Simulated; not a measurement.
Input structure:

```
Ga N
1.0
     4.21703    0.00000    0.00000
     0.00000    4.21703    0.00000
     0.00000    0.00000    4.21703
Ga N
4 4
Direct
  0.50000 0.00000 0.00000
  0.50000 0.50000 0.50000
  0.00000 0.00000 0.50000
  0.00000 0.50000 0.00000
  0.00000 0.00000 0.00000
  0.00000 0.50000 0.50000
  0.50000 0.00000 0.50000
  0.50000 0.50000 0.00000
```

Q: What does this file describe?

A: The formula is GaN. It belongs to space group Fm-3m (No. 225) and has a face-centred cubic lattice. The structure is of the kind named rock salt (NaCl type). Cell content 4 Ga, 4 N; Z = 4. The polyhedra are GaN6 octahedra; they share corners and edges. Around each Ga lie six N in an octahedral arrangement at 2.11 Å. The neighbours of N are six Ga in an octahedral arrangement at 2.11 Å. The bonds build a three-dimensional framework.

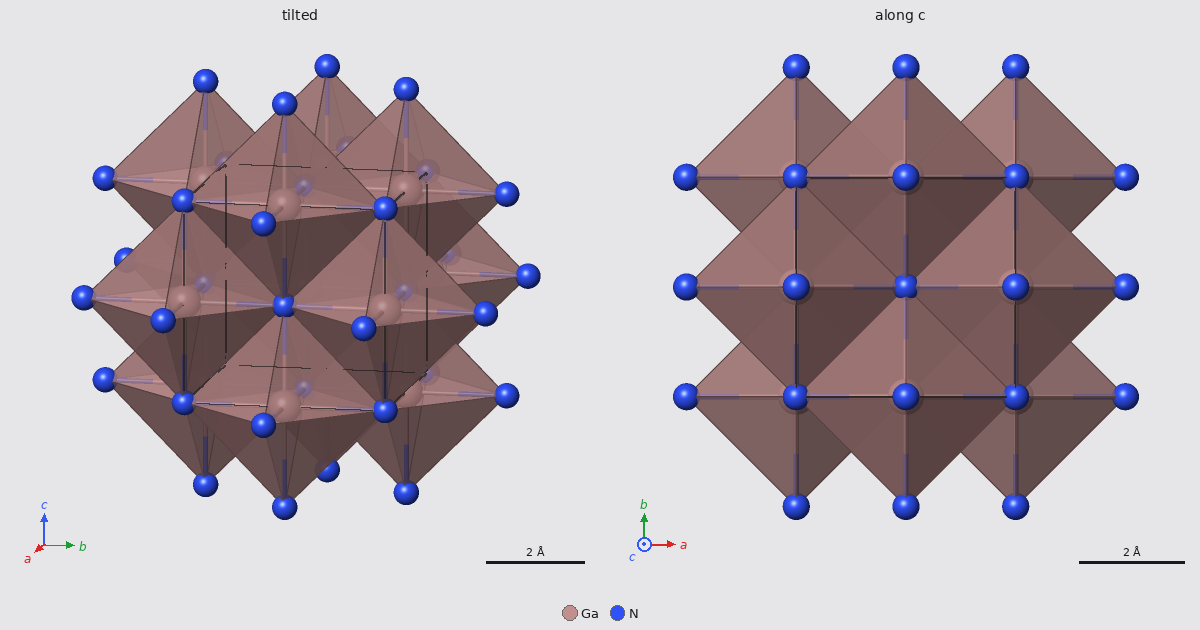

This polyhedral model is shown slightly off an axis and along the c axis. The frame is the conventional unit cell; atoms at its boundary are shown with their periodic copies. Some atoms of the next cells are drawn as well. Colours: gallium pink, nitrogen blue.

It goes back to a structure as deposited in the Crystallography Open Database. Earlier steps of the study may have refined or changed the cell and positions. It was run through an electronic-structure code as a DFT input.

The run behind this (2 atoms in its input) took 12 s of wall time on 2 threads of Arm Neoverse V2, with a peak memory of 0.34 GiB. Command: `dft run input.yaml --threads 2 --pin off --max-ram 3686MiB --backend cpu --events-out ev --progress --plain --runs-dir out`. The host was shared, so the time is rough. The program was a development build.
